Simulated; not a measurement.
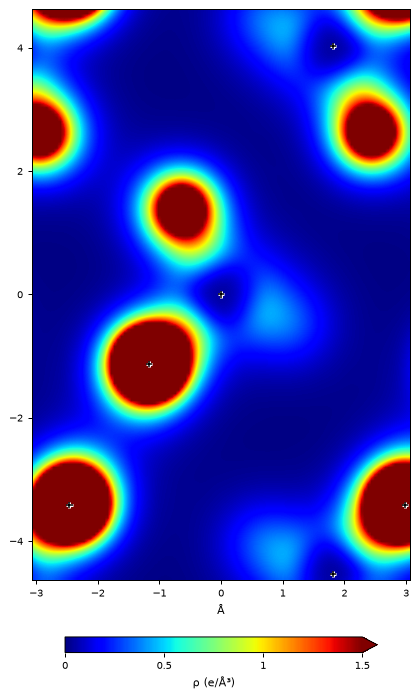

The valence electron density on a plane through atoms (crosses mark nuclei in the plane).

The calculation used DFT PBEsol, scalar-relativistic, plane waves, PAW.

Candidates:
A. SiO2, a = 4.95 Å, b = 4.95 Å, c = 5.44 Å, α = 90.00°, β = 90.00°, γ = 120.00°. Space group P3₁21.
B. HgTe, a = 6.51 Å, b = 6.51 Å, c = 6.51 Å, α = 90.00°, β = 90.00°, γ = 90.00°. Space group F-43m.
C. Cu, a = 3.52 Å, b = 3.52 Å, c = 3.52 Å, α = 90.00°, β = 90.00°, γ = 90.00°. Space group Fm-3m; computed pressure about 7 GPa in this cell; computed without spin polarisation.

Q: Which system is this?

A: Candidate A: SiO2 on the (110) plane of the conventional cell, which holds Si and O. Si–O (1.62 Å): the density is about 1.2 e/Å³ at the midpoint.

Cost: 3 timed runs behind this (PBEsol cell relaxation) took 23 to 59 s of wall time each, on 1 to 4 threads of various AMD EPYC, Arm Neoverse and Intel Xeon processors. The hosts were shared, so the times are rough. The program was a development build.
